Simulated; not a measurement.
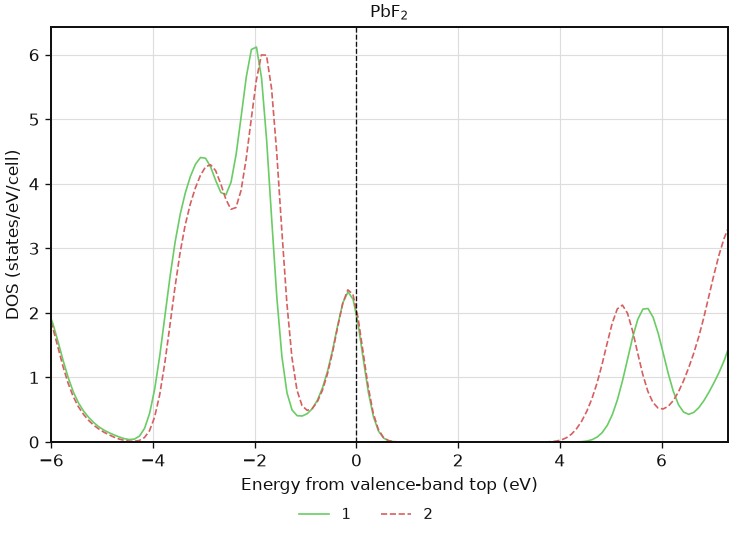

Total densities of states of fluorite-type PbF$_{2}$, space group Fm-3m (No. 225), 3 atoms in the primitive cell (cubic a = 5.927 Å), by two methods on the same cell. The DOS curves are built from the levels of the k mesh with Gaussians 0.55 eV wide, which also blur the band edges; ripples of that width can come from the mesh. Each is counted from its own valence-band top.

**Which curve is which? The methods: r2SCAN, PBEsol.**

1 is r2SCAN; 2 is PBEsol. r2SCAN gives a gap of 4.93 eV and PBEsol gives a gap of 4.30 eV.

Settings. r2SCAN: all-electron LAPW, no spin polarisation, no spin-orbit coupling, 8×8×8 k mesh, Fermi-Dirac smearing of 0.05 eV. PBEsol: all-electron LAPW, no spin polarisation, no spin-orbit coupling, 8×8×8 k mesh, Fermi-Dirac smearing of 0.05 eV.

Gaps are the smallest over all k points computed. Spin-orbit coupling is left out, which matters for Pb.

Wall time of the runs with 3 atoms in the input: PBEsol band structure, 8.1 s; r2SCAN band structure, 8.6 s. They ran on 2 threads of Intel Xeon Platinum 8488C (Sapphire Rapids). Each time covers all that its run computed. The hosts were shared, so the times are rough. The program was a development build.
